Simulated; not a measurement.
## Electronic structure of Hf12HClO24 (slab) in real space

```xyz
38
Lattice="7.2091 0.0000 0.0000 -3.6046 6.2433 0.0000 0.0000 0.0000 27.0178" Properties=species:S:1:pos:R:3 pbc="T T T"
O     1.8023    3.1216    8.5001
O     3.6046    0.0000    8.5001
O    -1.8023    3.1216    8.5001
O     0.0000    0.0000    8.5001
Hf    1.8022    1.0406    9.2358
Hf    0.0000    4.1622    9.2358
Hf    5.4068    1.0406    9.2358
Hf    3.6045    4.1622    9.2358
O     3.6046    2.0811    9.9714
O     1.8023    5.2027    9.9714
O     0.0000    2.0811    9.9714
O    -1.8022    5.2027    9.9714
O     3.6045    4.1622   11.4431
O     5.4068    1.0406   11.4431
O     0.0000    4.1622   11.4431
O     1.8022    1.0406   11.4431
Hf    3.6055    2.0809   12.1702
Hf    1.8028    5.2035   12.1691
Hf   -0.0012    2.0801   12.1680
Hf   -1.8029    5.2024   12.1661
O     5.4013    3.1155   12.9172
O     3.5986    6.2427   12.9207
O     1.8074    3.1218   12.9021
O     3.6106    0.0057   12.9096
O    -1.7903    5.2037   14.3178
O     0.0130    2.0939   14.3243
O     1.7896    5.1872   14.3324
O     3.5901    2.0800   14.3391
Hf   -1.7994    3.1275   15.0697
Hf   -3.6000    6.2430   15.0721
Hf    1.7985    3.1205   15.0521
Hf   -0.0039    6.2388   15.0602
O    -0.0128    4.1598   15.8694
O     1.7893    1.0273   15.8621
O     3.6171    4.1744   15.8484
O     5.4177    1.0399   15.8340
Cl    5.8739    1.9237   19.8354
H    -0.1886    2.4982   19.6976
```

Relaxed with some atoms or directions held in place (force components of up to 0.9 eV/Å remain).

Level of theory: DFT PBE, scalar-relativistic, plane waves, PAW.

The density is the valence pseudo-density of a PAW calculation; it isn't the true density close to the nuclei.

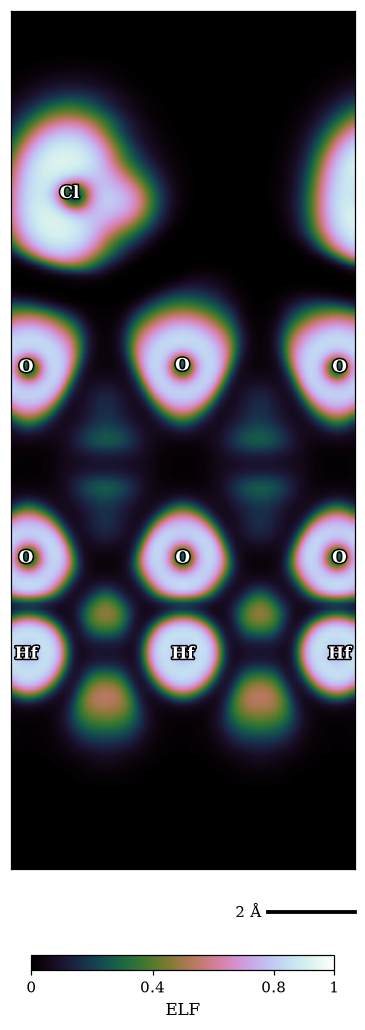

Figure 1. Electron localisation function on the (11̄0) plane of the calculation cell, a cut from vacuum to vacuum.

**Interpret the plot.**

Atoms in the plane: Hf, O and Cl. The ELF also peaks beside Cl, away from the bonds: lone-pair regions. The features right at Hf lie inside the PAW spheres, where the map follows smoothed inner orbitals and isn't to be read closely.

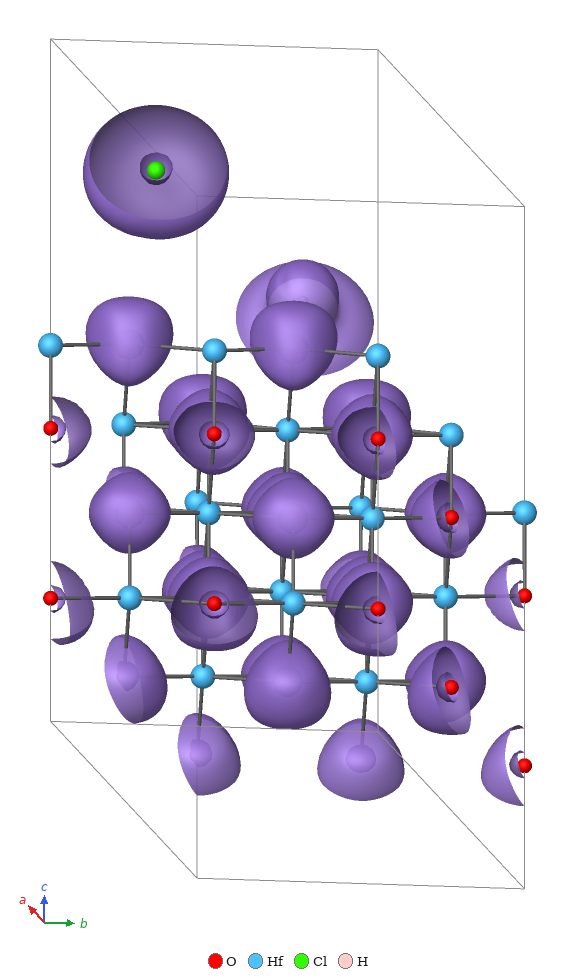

Figure 2. Isosurface of the electron localisation function at 0.65 (purple), seen at an oblique angle. Only the valence region is drawn (cores and ρ < 0.01 e/Å³ removed). Sticks mark near contacts.

**Describe the localisation domains.**

At this value the surface marks out one region on Cl in which the atom's valence shell and bonds are merged and 24 regions wrapped around O (the valence shell of each), counted in one cell of 38 atoms. Counts are for one cell; the picture repeats the cell along the surface. Profiles from the grid: Cl–H (1.29 Å): the ELF climbs to about 1 towards the hydrogen, as it does in any bond to H; a covalent bond by its length. Hf–O (2.15 Å): the ELF peaks at about 0.85 in the valence shell of O, 0.6 Å from its nucleus, and is about 0.20 at the midpoint: no shared electron pair shows on this line.

**Does the calculation make it a metal, or give it a gap?**

It is gapped, with a Kohn–Sham gap of 4.1 eV at the computed k-points (the band edges may lie off the mesh, which would make the gap smaller).

Timing: the PBE relaxation behind this (38 atoms in its input) took 99 min on 8 threads of Arm Neoverse N1, with a peak memory of 13 GiB. Launch command: `dft run input.yaml --threads 8 --pin off --max-ram 20480MiB --backend cpu --events-out ev --progress --plain --runs-dir out`. The host was shared with other jobs. The program was a development build.
